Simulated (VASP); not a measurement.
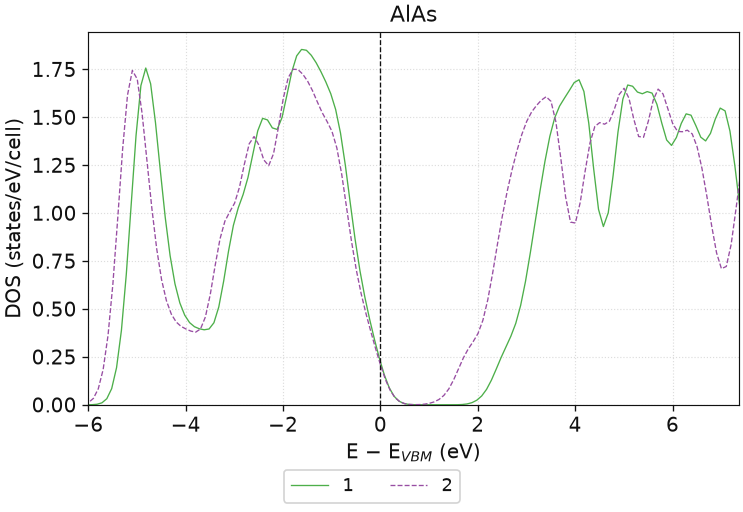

Total densities of states of zincblende AlAs, space group F-43m (No. 216), 2 atoms in the primitive cell (cubic a = 5.682 Å), by two methods on the same cell. The DOS curves are built from the levels of the k mesh with Gaussians 0.55 eV wide, which also blur the band edges; ripples of that width can come from the mesh. Each is counted from its own valence-band top.

Which curve is which? The methods: LDA, TB-mBJ.

1 is TB-mBJ; 2 is LDA. TB-mBJ gives a gap of 2.18 eV and LDA gives a gap of 1.36 eV.

Settings. TB-mBJ: VASP PAW PBE potentials, release 64 (Al, As), no spin polarisation, no spin-orbit coupling, 8×8×8 k mesh, 520 eV cutoff, Gaussian smearing of 0.03 eV (VASP 6.6.1). LDA: VASP PAW LDA potentials, release 64 (Al, As), no spin polarisation, no spin-orbit coupling, 8×8×8 k mesh, 520 eV cutoff, Gaussian smearing of 0.03 eV (VASP).

Gaps are the smallest over all k points computed. Spin-orbit coupling is left out, which matters for As. The cell was relaxed beforehand with PBEsol. LDA, GGA and most meta-GGA functionals understate gaps. TB-mBJ: the PAW data sets were made with another functional. TB-mBJ: this is a model potential built to give gaps, with no total energy.

Wall time of the runs with 2 atoms in the input: LDA band structure, 1.7 min; TB-mBJ band structure, 2.7 min. They ran on one MPI rank of AMD EPYC 7R43 (Zen 3). Launch command: `mpirun -np 1 vasp_std > vasp.out`. This isn't a like-for-like benchmark. The hosts were shared with other jobs.
